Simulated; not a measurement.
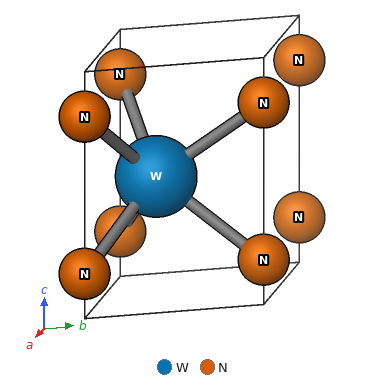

System: WN₂, space group P-6m2 (No. 187). The picture shows the conventional cell.

The given structure:
```cif
data_structure
_symmetry_space_group_name_H-M 'P 1'
_symmetry_Int_Tables_number 1
_cell_length_a 2.9253
_cell_length_b 2.9253
_cell_length_c 3.9126
_cell_angle_alpha 90.000
_cell_angle_beta 90.000
_cell_angle_gamma 120.000
_cell_volume 29.00
loop_
_atom_site_label
_atom_site_type_symbol
_atom_site_fract_x
_atom_site_fract_y
_atom_site_fract_z
_atom_site_occupancy
W1 W 0.66667 0.33333 0.50000 1
N1 N 0.00000 0.00000 0.81825 1
N2 N 0.00000 0.00000 0.18175 1
```

Input of one of the runs behind the figure:
```
crystal:
  lattice:
    - [2.9164117219, 0.0, 0.0]
    - [-1.4582058609, 2.525686639, 0.0]
    - [0.0, 0.0, 3.90110873]
  atoms:
    - { symbol: W, position: [0.66666667, 0.33333333, 0.5] }
    - { symbol: "N", position: [0.0, 0.0, 0.81824904] }
    - { symbol: "N", position: [0.0, 0.0, 0.18175096] }
basis:
  ecutwfc: 420
kpoints:
  mp_grid: { grid: [12, 12, 8] }
hamiltonian:
  xc: pbe
scf:
  occupations: { method: gaussian, width: 0.02 }
output:
  forces: true
  stress: true
  eigenvalues: true
relax:
  adjacent_minimum: "off"
  f_tol: 0.005
  max_steps: 80
  cell: { stress_tol: 0.05 }
```

Run as:
```bash
dft run input.yaml --threads 1 --pin off --max-ram 2560MiB --backend cpu --events-out ev --progress --plain --runs-dir out
```

Calculation: third-order Birch-Murnaghan fit to density functional energies at scaled volumes of the given relaxed cell, shape and atoms relaxed at each volume (as far as symmetry leaves them free); energies count from the fitted minimum; plane waves with PAW datasets, Γ-centred k mesh. Level: PBE, no spin polarisation.

| setting | value |
| --- | --- |
| wave cutoff | 420 eV |
| k mesh | 12×12×8 |
| occupations | Gaussian |
| smearing width | 0.02 eV |

Describe the result: the energy above the minimum, pressure and gap on the k mesh against volume. The volume takes the values 8.506, 8.796, 9.086, 9.375, 9.665, 9.955, 10.245, 10.632 Å³/atom.

A third-order Birch–Murnaghan fit gives V0 = 9.67 Å³/atom, B0 = 341 GPa and B′ = 4.3. The energy above the minimum is 186.1 meV/atom at volume 8.506 Å³/atom and 86.9 meV/atom at 10.632 Å³/atom; the lowest computed point is at volume 9.665 Å³/atom (0.0 meV/atom). The pressure falls from 57.53 GPa at volume 8.506 Å³/atom to −26.43 GPa at 10.632 Å³/atom, and changes sign near 9.67 Å³/atom. The gap on the k mesh stays open and runs from 1.164 eV at volume 8.506 Å³/atom to 0.945 eV at 10.632 Å³/atom, with its largest value, 1.216 eV, at 8.796 Å³/atom.

| volume (Å³/atom) | energy above the minimum (meV/atom) | pressure (GPa) | gap on the k mesh (eV) |
| --- | --- | --- | --- |
| 8.506 | 186.1 | 57.53 | 1.164 |
| 8.796 | 98.7 | 39.53 | 1.216 |
| 9.086 | 41.5 | 24.19 | 1.207 |
| 9.375 | 9.8 | 11.13 | 1.157 |
| 9.665 | 0.0 | 0.01 | 1.107 |
| 9.955 | 8.8 | −9.47 | 1.058 |
| 10.245 | 33.4 | −17.54 | 1.009 |
| 10.632 | 86.9 | −26.43 | 0.945 |

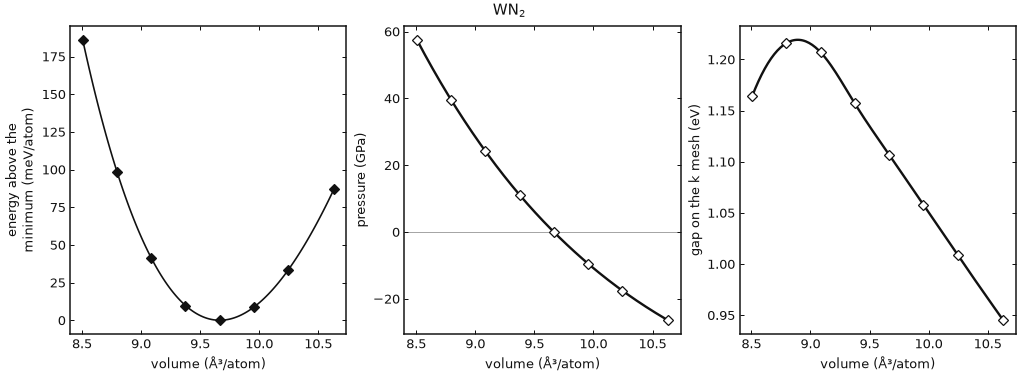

Wall-clock times with 3 atoms in the input, where recorded: PBE fixed-volume relaxation (7 runs), 37 to 47 s each on one thread of Arm Neoverse V1; PBE cell relaxation, 70 s on one thread of Intel Xeon at 2.5 GHz (Skylake/Cascade Lake). Each time covers all that its run computed. The hosts were shared, and the program was a development build.
